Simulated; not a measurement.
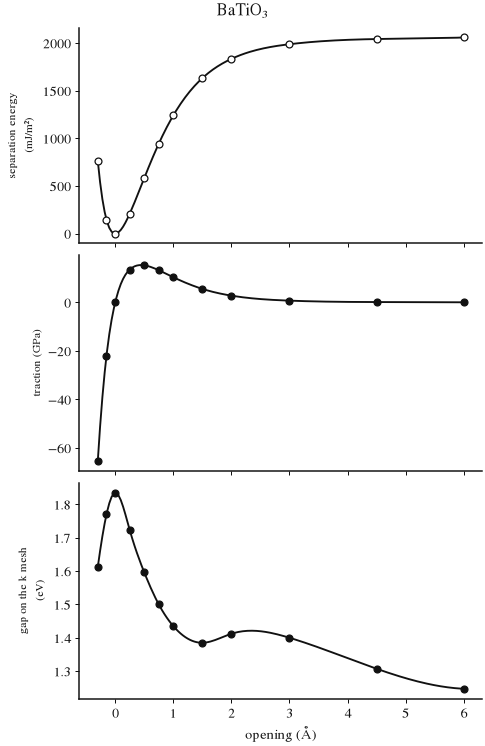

The figure shows the separation energy, traction and gap on the k mesh against opening for BaTiO₃, space group Pm-3m (No. 221).

The given structure:
```xyz
15
Lattice="0.0000 -4.0192 0.0000 0.0000 0.0000 -4.0193 12.0577 0.0000 0.0000" Properties=species:S:1:pos:R:3 pbc="T T T"
Ba   11.0527    0.0000    0.0000
Ba    3.0142    0.0000    0.0000
Ba    7.0335    0.0000    0.0000
Ti    1.0046   -2.0096   -2.0096
Ti    5.0238   -2.0096   -2.0096
Ti    9.0431   -2.0096   -2.0096
O     1.0046   -2.0096   -4.0193
O     5.0238   -2.0096   -4.0193
O     9.0431   -2.0096   -4.0193
O     1.0046   -4.0192   -2.0096
O     5.0238   -4.0192   -2.0096
O     9.0431   -4.0192   -2.0096
O     3.0142   -2.0096   -2.0096
O     7.0335   -2.0096   -2.0096
O    11.0527   -2.0096   -2.0096
```

Computed with an electronic-structure code: rigid opening of a crystal across a plane by lengthening cell vector c along the normal, one cut a cell, unrelaxed, by plane-wave density functional theory with PAW datasets, free energies less that of the undisturbed cell; scalar-relativistic. Level: PBE, no spin polarisation.

wave cutoff 420 eV; k mesh 7×7×3; occupations Gaussian; smearing width 0.05 eV; k shift (0, 0, 0) (mesh steps); start relaxed; height of the cut 0 (fraction of cell vector c).

Question: What work of separation does the curve reach?

Answer: The energy levels off at about 2060 mJ/m², the work of separating the two rigid halves, or 1030 mJ/m² for each new face on average.

Question: Does the undistorted structure sit at the bottom of the curve?

Answer: Yes: the energy rises on both sides of the starting structure, which is therefore a minimum along this path.

Limits of the calculation: odd k mesh can miss points on the zone edge.

The computed values:

| opening (Å) | separation energy (mJ/m²) | traction (GPa) | gap on the k mesh (eV) |
| --- | --- | --- | --- |
| −0.30 | 765.1 | −65.44 | 1.612 |
| −0.15 | 145.4 | −21.95 | 1.770 |
| 0.00 | 0.0 | 0.00 | 1.835 |
| 0.25 | 209.3 | 13.56 | 1.723 |
| 0.50 | 583.0 | 15.31 | 1.596 |
| 0.75 | 944.3 | 13.29 | 1.500 |
| 1.00 | 1240.9 | 10.41 | 1.435 |
| 1.50 | 1632.3 | 5.59 | 1.385 |
| 2.00 | 1834.5 | 2.81 | 1.412 |
| 3.00 | 1988.3 | 0.75 | 1.400 |
| 4.50 | 2042.8 | 0.17 | 1.307 |
| 6.00 | 2059.1 | 0.07 | 1.247 |

Run times: 12 of the runs behind this (PBE single point; inputs of 15 atoms) took 18 to 39 s of wall time each (median 23 s), on 2 threads of Arm Neoverse V2. Launch command: `dft run input.yaml --threads 2 --pin off --max-ram 5120MiB --backend cpu --events-out ev --progress --plain --runs-dir out`. The hosts were shared, and the program was a development build.
